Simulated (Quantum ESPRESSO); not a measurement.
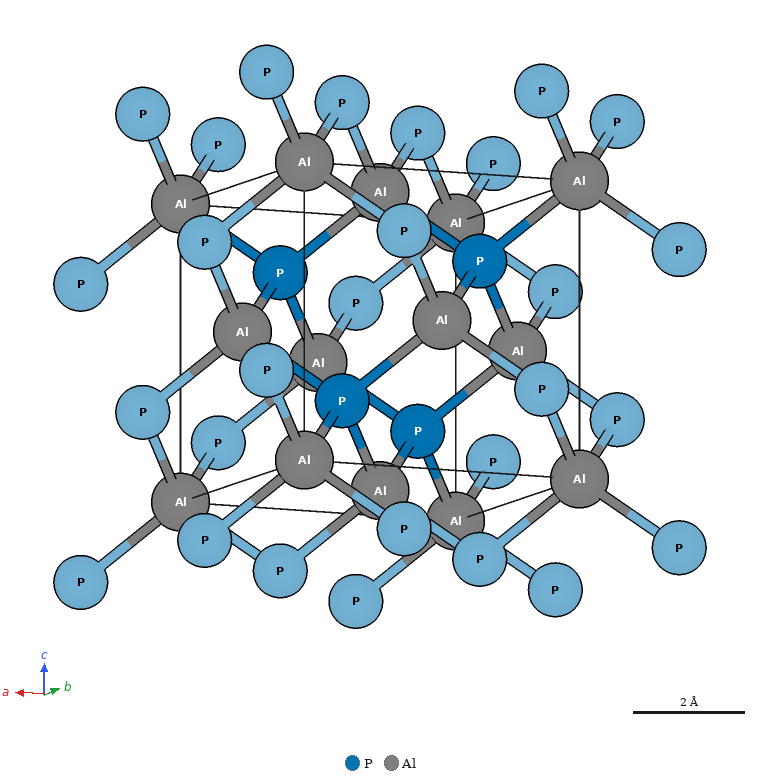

Figure 1. The structure as given in the input (ball-and-stick view of the cell 4 times as large as that of the calculation, set on its symmetry axes, seen at an oblique angle; neighbours outside the cell are drawn fainter). Near neighbours in the crystal (not all of them lie inside the picture): P has 4 Al at 2.36 Å; Al has 4 P at 2.36 Å.

**AlP: band-structure run**

AlP (F-43m, 2 atoms in the cell), computed with Kohn-Sham DFT of a periodic cell, PBEsol, PseudoDojo 0.4.1 SR PBEsol standard, no spin polarisation (Quantum ESPRESSO 7.5).

The structure derives from an entry of the Crystallography Open Database.

**What the program printed**
```
This program is part of the open-source Quantum ESPRESSO suite
     for quantum simulation of materials; please cite
         "P. Giannozzi et al., J. Phys.:Condens. Matter 21 395502 (2009);
         "P. Giannozzi et al., J. Phys.:Condens. Matter 29 465901 (2017);
         "P. Giannozzi et al., J. Chem. Phys. 152 154105 (2020);
          URL
     in publications or presentations arising from this work. More details at

     Message from routine setup:
     using ibrav=0 with symmetry is DISCOURAGED, use correct ibrav instead

     G-vector sticks info
     --------------------
     sticks:   dense  smooth     PW     G-vecs:    dense   smooth      PW
     Sum         649     649    199                10849    10849    1893

     Using Slab Decomposition

     bravais-lattice index     =            0
     lattice parameter (alat)  =       7.2838  a.u.
     unit-cell volume          =     273.2531 (a.u.)^3
     number of atoms/cell      =            2
     number of atomic types    =            2
     number of electrons       =         8.00
     number of Kohn-Sham states=            9
     kinetic-energy cutoff     =      44.0000  Ry
     charge density cutoff     =     176.0000  Ry
     scf convergence threshold =      4.0E-10
     mixing beta               =       0.5000
     number of iterations used =            8  plain     mixing
     Exchange-correlation= PBESOL
                           (   1   4  10   8   0   0   0)

     celldm(1)=   7.283834  celldm(2)=   0.000000  celldm(3)=   0.000000
     celldm(4)=   0.000000  celldm(5)=   0.000000  celldm(6)=   0.000000

     crystal axes: (cart. coord. in units of alat)
               a(1) = (   0.000000   0.707107   0.707107 )
               a(2) = (   0.707107   0.000000   0.707107 )
               a(3) = (   0.707107   0.707107   0.000000 )

     reciprocal axes: (cart. coord. in units 2 pi/alat)
               b(1) = ( -0.707107  0.707107  0.707107 )
               b(2) = (  0.707107 -0.707107  0.707107 )
               b(3) = (  0.707107  0.707107 -0.707107 )

     PseudoPot. # 1 for P  read from file:
     P.upf
     Pseudo is Norm-conserving + core correction, Zval =  5.0
     Generated using ONCVPSP code by D. R. Hamann
     Using radial grid of 1298 points,  6 beta functions with:
                l(1) =   0
                l(2) =   0
                l(3) =   1
                l(4) =   1
                l(5) =   2
                l(6) =   2

     PseudoPot. # 2 for Al read from file:
     Al.upf
     Pseudo is Norm-conserving + core correction, Zval =  3.0
     Generated using ONCVPSP code by D. R. Hamann
     Using radial grid of 1876 points,  6 beta functions with:
                l(1) =   0
                l(2) =   0
                l(3) =   1
                l(4) =   1
                l(5) =   2
                l(6) =   2

     atomic species   valence    mass     pseudopotential
     P                 5.00    30.97380     P ( 1.00)
     Al                3.00    26.98150     Al( 1.00)

     24 Sym. Ops. (no inversion) found

   Cartesian axes

     site n.     atom                  positions (alat units)
         1        P      tau(   1) = (   1.0606602   1.0606602   1.0606602  )
         2        Al     tau(   2) = (   0.0000000   0.0000000   0.0000000  )

     number of k points=    29  Fermi-Dirac smearing, width (Ry)=  0.0037
                       cart. coord. in units 2pi/alat
        k(    1) = (   0.0000000   0.0000000   0.0000000), wk =   0.0039062
        k(    2) = (   0.0883883   0.0883883  -0.0883883), wk =   0.0312500
        k(    3) = (   0.1767767   0.1767767  -0.1767767), wk =   0.0312500
        k(    4) = (   0.2651650   0.2651650  -0.2651650), wk =   0.0312500
        k(    5) = (  -0.3535534  -0.3535534   0.3535534), wk =   0.0156250
        k(    6) = (   0.1767767   0.0000000   0.0000000), wk =   0.0234375
        k(    7) = (   0.2651650   0.0883883  -0.0883883), wk =   0.0937500
        k(    8) = (   0.3535534   0.1767767  -0.1767767), wk =   0.0937500
        k(    9) = (  -0.2651650  -0.4419417   0.4419417), wk =   0.0937500
        k(   10) = (  -0.1767767  -0.3535534   0.3535534), wk =   0.0937500
        k(   11) = (  -0.0883883  -0.2651650   0.2651650), wk =   0.0937500
        k(   12) = (   0.0000000  -0.1767767   0.1767767), wk =   0.0468750
        k(   13) = (   0.3535534   0.0000000   0.0000000), wk =   0.0234375
        k(   14) = (   0.4419417   0.0883883  -0.0883883), wk =   0.0937500
        k(   15) = (  -0.1767767  -0.5303301   0.5303301), wk =   0.0937500
        k(   16) = (  -0.0883883  -0.4419417   0.4419417), wk =   0.0937500
        k(   17) = (   0.0000000  -0.3535534   0.3535534), wk =   0.0468750
        k(   18) = (   0.5303301   0.0000000   0.0000000), wk =   0.0234375
        k(   19) = (  -0.0883883  -0.6187184   0.6187184), wk =   0.0937500
        k(   20) = (   0.0000000  -0.5303301   0.5303301), wk =   0.0468750
        k(   21) = (  -0.7071068   0.0000000   0.0000000), wk =   0.0117188
        k(   22) = (   0.3535534   0.1767767   0.0000000), wk =   0.0937500
        k(   23) = (  -0.2651650  -0.4419417   0.6187184), wk =   0.1875000
        k(   24) = (  -0.1767767  -0.3535534   0.5303301), wk =   0.0937500
        k(   25) = (  -0.1767767  -0.5303301   0.7071068), wk =   0.0937500
        k(   26) = (  -0.0883883  -0.4419417   0.6187184), wk =   0.1875000
        k(   27) = (   0.0000000  -0.3535534   0.5303301), wk =   0.0937500
        k(   28) = (  -0.7071068   0.1767767   0.0000000), wk =   0.0468750
        k(   29) = (  -0.7071068   0.3535534   0.0000000), wk =   0.0234375

     Dense  grid:    10849 G-vectors     FFT dimensions: (  32,  32,  32)

     Initial potential from superposition of free atoms

     starting charge       7.9975, renormalised to       8.0000
     Starting wfcs are    8 randomized atomic wfcs +    1 random wfcs

     Self-consistent Calculation

     iteration #  1     ecut=    44.00 Ry     beta= 0.50
     Davidson diagonalization with overlap
     ethr =  1.00E-02,  avg # of iterations =  6.7

     total energy              =     -18.55401794 Ry
     estimated scf accuracy    <       0.08872052 Ry

     iteration #  2     ecut=    44.00 Ry     beta= 0.50
     Davidson diagonalization with overlap
     ethr =  1.11E-03,  avg # of iterations =  1.7

     total energy              =     -18.56637253 Ry
     estimated scf accuracy    <       0.00673304 Ry

     iteration #  3     ecut=    44.00 Ry     beta= 0.50
     Davidson diagonalization with overlap
     ethr =  8.42E-05,  avg # of iterations =  4.0

     total energy              =     -18.56656723 Ry
     estimated scf accuracy    <       0.00117241 Ry

     iteration #  4     ecut=    44.00 Ry     beta= 0.50
     Davidson diagonalization with overlap
     ethr =  1.47E-05,  avg # of iterations =  3.1

     total energy              =     -18.56664053 Ry
     estimated scf accuracy    <       0.00000986 Ry

     iteration #  5     ecut=    44.00 Ry     beta= 0.50
     Davidson diagonalization with overlap
     ethr =  1.23E-07,  avg # of iterations =  3.8

     total energy              =     -18.56664887 Ry
     estimated scf accuracy    <       0.00000222 Ry

     iteration #  6     ecut=    44.00 Ry     beta= 0.50
     Davidson diagonalization with overlap
     ethr =  2.77E-08,  avg # of iterations =  1.6

     total energy              =     -18.56664922 Ry
     estimated scf accuracy    <       0.00000002 Ry

     iteration #  7     ecut=    44.00 Ry     beta= 0.50
     Davidson diagonalization with overlap
     ethr =  2.35E-10,  avg # of iterations =  3.8

     total energy              =     -18.56664924 Ry
     estimated scf accuracy    <       0.00000002 Ry

     iteration #  8     ecut=    44.00 Ry     beta= 0.50
     Davidson diagonalization with overlap
     ethr =  2.12E-10,  avg # of iterations =  1.3

     End of self-consistent calculation

          k = 0.0000 0.0000 0.0000 (  1363 PWs)   bands (ev):

    -6.5352   5.0248   5.0248   5.0248   8.2394   9.5299   9.5299   9.5299
    13.8058

          k = 0.0884 0.0884-0.0884 (  1357 PWs)   bands (ev):

    -6.3609   3.7787   4.8740   4.8740   8.6618   9.8156   9.8156  10.0543
    13.2999

          k = 0.1768 0.1768-0.1768 (  1351 PWs)   bands (ev):

    -5.8693   1.8058   4.5760   4.5760   8.2758  10.1145  10.1145  11.8791
    13.2748

          k = 0.2652 0.2652-0.2652 (  1350 PWs)   bands (ev):

    -5.2058   0.1435   4.3387   4.3387   7.8976   9.9116   9.9116  13.0446
    14.6761

          k =-0.3536-0.3536 0.3536 (  1350 PWs)   bands (ev):

    -4.8271  -0.5805   4.2528   4.2528   7.7618   9.7641   9.7641  13.1176
    16.7370

          k = 0.1768 0.0000 0.0000 (  1355 PWs)   bands (ev):

    -6.3024   3.8963   4.5422   4.5422   8.8996   9.3522  10.3253  10.3253
    12.3673

          k = 0.2652 0.0884-0.0884 (  1346 PWs)   bands (ev):

    -5.9142   2.3748   4.1685   4.2387   8.6749   9.7479  10.7182  10.9157
    12.8059

          k = 0.3536 0.1768-0.1768 (  1339 PWs)   bands (ev):

    -5.2918   0.6933   3.7885   3.9582   8.4511   9.8450  10.8013  11.3878
    14.4863

          k =-0.2652-0.4419 0.4419 (  1350 PWs)   bands (ev):

    -4.7594  -0.3640   3.4123   3.9778   8.3587   9.6333  10.4240  13.0320
    14.9193

          k =-0.1768-0.3536 0.3536 (  1359 PWs)   bands (ev):

    -4.8927  -0.1192   3.2586   4.2113   8.5316   9.7336  10.2572  13.1620
    14.2188

          k =-0.0884-0.2652 0.2652 (  1348 PWs)   bands (ev):

    -5.5168   1.2191   3.4070   4.5735   8.9054  10.0678  10.2699  11.7259
    12.5604

          k = 0.0000-0.1768 0.1768 (  1365 PWs)   bands (ev):

    -6.0793   2.8082   3.9921   4.8805   9.2214   9.6693   9.9632  10.9919
    12.3746

          k = 0.3536 0.0000 0.0000 (  1355 PWs)   bands (ev):

    -5.6405   2.1083   3.7126   3.7126   7.7869   9.0066  12.0656  12.0656
    12.9422

          k = 0.4419 0.0884-0.0884 (  1345 PWs)   bands (ev):

    -5.1135   1.0153   3.0942   3.4468   7.6689   8.9168  12.0331  12.4728
    15.0387

          k =-0.1768-0.5303 0.5303 (  1348 PWs)   bands (ev):

    -4.5617   0.0718   2.3095   3.4513   7.7008  10.2541  11.8629  12.0864
    15.7551

          k =-0.0884-0.4419 0.4419 (  1339 PWs)   bands (ev):

    -4.4739  -0.0346   1.8694   3.7214   8.0406  11.1034  11.6738  12.6317
    14.3831

          k = 0.0000-0.3536 0.3536 (  1340 PWs)   bands (ev):

    -4.9537   0.6363   2.1378   4.1714   8.7063  11.0356  11.1695  11.5682
    12.5789

          k = 0.5303 0.0000 0.0000 (  1359 PWs)   bands (ev):

    -4.7186   0.4743   3.1035   3.1035   6.8431   7.7829  14.1515  14.1515
    15.4218

          k =-0.0884-0.6187 0.6187 (  1343 PWs)   bands (ev):

    -4.2960  -0.0598   2.3843   3.0378   6.9389   8.2167  14.2410  14.2902
    16.2675

          k = 0.0000-0.5303 0.5303 (  1350 PWs)   bands (ev):

    -4.1848  -0.0414   1.5265   3.2642   7.3325  10.0599  13.4282  13.7103
    14.3125

          k =-0.7071 0.0000 0.0000 (  1362 PWs)   bands (ev):

    -4.1549  -0.3337   2.8880   2.8880   6.4504   7.3900  16.0303  16.0305
    16.9942

          k = 0.3536 0.1768 0.0000 (  1343 PWs)   bands (ev):

    -5.4529   1.4897   3.0892   4.0950   8.7951   9.7852  10.3852  11.7871
    13.3042

          k =-0.2652-0.4419 0.6187 (  1346 PWs)   bands (ev):

    -4.8446   0.3631   2.5162   3.7025   8.8903   9.7389  10.9929  12.0726
    14.4361

          k =-0.1768-0.3536 0.5303 (  1356 PWs)   bands (ev):

    -4.5094  -0.2080   2.3818   3.5107   8.8883   9.4667  11.8598  12.6573
    13.9535

          k =-0.1768-0.5303 0.7071 (  1339 PWs)   bands (ev):

    -4.6111   0.3806   2.4712   2.9927   7.9076   8.8500  11.8313  14.0929
    15.1533

          k =-0.0884-0.4419 0.6187 (  1347 PWs)   bands (ev):

    -4.2456   0.0301   1.7703   2.8204   8.3074  10.2003  11.4595  13.3406
    14.5388

          k = 0.0000-0.3536 0.5303 (  1342 PWs)   bands (ev):

    -4.3722   0.1656   1.6133   3.1529   8.7779  10.5674  11.2099  12.9070
    14.0741

          k =-0.7071 0.1768 0.0000 (  1350 PWs)   bands (ev):

    -4.1291  -0.1630   2.3223   2.4661   7.5536   8.5295  13.6044  13.9976
    16.1754

          k =-0.7071 0.3536 0.0000 (  1348 PWs)   bands (ev):

    -4.1026   0.0715   1.7819   2.1420   9.2417  10.9389  11.0691  11.3210
    16.2384

     the Fermi energy is     5.7475 ev

!    total energy              =     -18.56664924 Ry
     estimated scf accuracy    <          1.5E-10 Ry
     smearing contrib. (-TS)   =      -0.00000000 Ry
     internal energy E=F+TS    =     -18.56664924 Ry

     The total energy is F=E-TS. E is the sum of the following terms:
     one-electron contribution =       3.35285189 Ry
     hartree contribution      =       1.80949762 Ry
     xc contribution           =      -6.26028820 Ry
     ewald contribution        =     -17.46871055 Ry

     convergence has been achieved in   8 iterations

     Forces acting on atoms (cartesian axes, Ry/au):

     atom    1 type  1   force =     0.00000000   -0.00000000   -0.00000000
     atom    2 type  2   force =    -0.00000000    0.00000000    0.00000000

     Total force =     0.000000     Total SCF correction =     0.000000

     Computing stress (Cartesian axis) and pressure

          total   stress  (Ry/bohr**3)                   (kbar)     P=        8.75
   0.00005946  -0.00000000  -0.00000000            8.75       -0.00       -0.00
   0.00000000   0.00005946  -0.00000000            0.00        8.75       -0.00
  -0.00000000  -0.00000000   0.00005946           -0.00       -0.00        8.75

=------------------------------------------------------------------------------=
   JOB DONE.
=------------------------------------------------------------------------------=
```

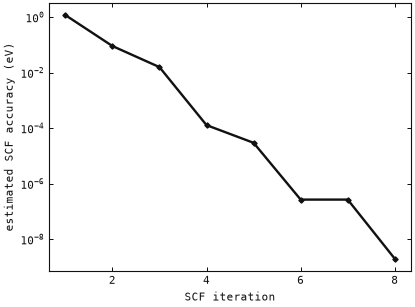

Figure 2. Convergence of the self-consistent field: estimated SCF accuracy against the iteration. The field takes 8 iterations in all.

This output came from the following input.

**The input**
```
&CONTROL
  calculation = 'scf'
  prefix = 'pwscf'
  outdir = './tmp'
  pseudo_dir = './pseudo'
  tprnfor = .true.
  tstress = .true.
  disk_io = 'low'
/
&SYSTEM
  ibrav = 0
  A = 3.85443906
  nat = 2
  ntyp = 2
  ecutwfc = 44
  nbnd = 9
  occupations = 'smearing'
  smearing = 'fd'
  degauss = 0.00367493
/
&ELECTRONS
  conv_thr = 4d-10
  electron_maxstep = 120
  mixing_beta = 0.5
/
ATOMIC_SPECIES
P     30.9738 P.upf
Al    26.9815 Al.upf
CELL_PARAMETERS alat
   0.0000000000    0.7071067820    0.7071067820
   0.7071067820    0.0000000000    0.7071067820
   0.7071067820    0.7071067820    0.0000000000
ATOMIC_POSITIONS alat
P      1.0606601729    1.0606601729    1.0606601729
Al     0.0000000000    0.0000000000    0.0000000000
K_POINTS automatic
8 8 8 0 0 0
```

**File bands.in**
```
&CONTROL
  calculation = 'bands'
  prefix = 'pwscf'
  outdir = './tmp'
  pseudo_dir = './pseudo'
  disk_io = 'low'
  verbosity = 'high'
/
&SYSTEM
  ibrav = 0
  A = 3.85443906
  nat = 2
  ntyp = 2
  ecutwfc = 44
  nbnd = 9
  occupations = 'smearing'
  smearing = 'fd'
  degauss = 0.00367493
/
&ELECTRONS
  conv_thr = 1d-08
  electron_maxstep = 120
  mixing_beta = 0.5
  diago_full_acc = .true.
/
ATOMIC_SPECIES
P     30.9738 P.upf
Al    26.9815 Al.upf
CELL_PARAMETERS alat
   0.0000000000    0.7071067820    0.7071067820
   0.7071067820    0.0000000000    0.7071067820
   0.7071067820    0.7071067820    0.0000000000
ATOMIC_POSITIONS alat
P      1.0606601729    1.0606601729    1.0606601729
Al     0.0000000000    0.0000000000    0.0000000000
K_POINTS crystal
60
 0.0000000000  0.0000000000  0.0000000000 1
 0.0625000000  0.0000000000  0.0625000000 1
 0.1250000000  0.0000000000  0.1250000000 1
 0.1875000000  0.0000000000  0.1875000000 1
 0.2500000000  0.0000000000  0.2500000000 1
 0.3125000000  0.0000000000  0.3125000000 1
 0.3750000000  0.0000000000  0.3750000000 1
 0.4375000000  0.0000000000  0.4375000000 1
 0.5000000000  0.0000000000  0.5000000000 1
 0.5000000000  0.0625000000  0.5625000000 1
 0.5000000000  0.1250000000  0.6250000000 1
 0.5000000000  0.1875000000  0.6875000000 1
 0.5000000000  0.2500000000  0.7500000000 1
 0.4375000000  0.3125000000  0.7500000000 1
 0.3750000000  0.3750000000  0.7500000000 1
 0.3375000000  0.3375000000  0.6750000000 1
 0.3000000000  0.3000000000  0.6000000000 1
 0.2625000000  0.2625000000  0.5250000000 1
 0.2250000000  0.2250000000  0.4500000000 1
 0.1875000000  0.1875000000  0.3750000000 1
 0.1500000000  0.1500000000  0.3000000000 1
 0.1125000000  0.1125000000  0.2250000000 1
 0.0750000000  0.0750000000  0.1500000000 1
 0.0375000000  0.0375000000  0.0750000000 1
 0.0000000000  0.0000000000  0.0000000000 1
 0.0625000000  0.0625000000  0.0625000000 1
 0.1250000000  0.1250000000  0.1250000000 1
 0.1875000000  0.1875000000  0.1875000000 1
 0.2500000000  0.2500000000  0.2500000000 1
 0.3125000000  0.3125000000  0.3125000000 1
 0.3750000000  0.3750000000  0.3750000000 1
 0.4375000000  0.4375000000  0.4375000000 1
 0.5000000000  0.5000000000  0.5000000000 1
 0.5250000000  0.4500000000  0.5250000000 1
 0.5500000000  0.4000000000  0.5500000000 1
 0.5750000000  0.3500000000  0.5750000000 1
 0.6000000000  0.3000000000  0.6000000000 1
 0.6250000000  0.2500000000  0.6250000000 1
 0.5833333333  0.2500000000  0.6666666667 1
 0.5416666667  0.2500000000  0.7083333333 1
 0.5000000000  0.2500000000  0.7500000000 1
 0.5000000000  0.2857142857  0.7142857143 1
 0.5000000000  0.3214285714  0.6785714286 1
 0.5000000000  0.3571428571  0.6428571429 1
 0.5000000000  0.3928571429  0.6071428571 1
 0.5000000000  0.4285714286  0.5714285714 1
 0.5000000000  0.4642857143  0.5357142857 1
 0.5000000000  0.5000000000  0.5000000000 1
 0.4821428571  0.4821428571  0.5357142857 1
 0.4642857143  0.4642857143  0.5714285714 1
 0.4464285714  0.4464285714  0.6071428571 1
 0.4285714286  0.4285714286  0.6428571429 1
 0.4107142857  0.4107142857  0.6785714286 1
 0.3928571429  0.3928571429  0.7142857143 1
 0.3750000000  0.3750000000  0.7500000000 1
 0.6250000000  0.2500000000  0.6250000000 1
 0.5937500000  0.1875000000  0.5937500000 1
 0.5625000000  0.1250000000  0.5625000000 1
 0.5312500000  0.0625000000  0.5312500000 1
 0.5000000000  0.0000000000  0.5000000000 1
```

Command:
```bash
OMP_NUM_THREADS=1 pw.x -in pw.in > pw.out
OMP_NUM_THREADS=1 pw.x -in bands.in > bands.out
```

**Summary**

| quantity | value |
| --- | --- |
| outcome | converged |
| space group (tolerance 0.01 Å) | F-43m (216) |
| electrons treated | 8 |
| free energy | −252.6121 eV |
| Fermi energy | 5.748 eV |
| gap on the k-point mesh | 1.43 eV |
| gap on the band path | 1.43 eV |
| pressure | 0.87 GPa |
| largest force (length of the vector) | under 0.001 eV/Å |
| hardware | 1 thread of Arm Neoverse V2, 24 GiB of memory available, shared host |
| wall time | 10 s |
| peak memory | 0.09 GiB |
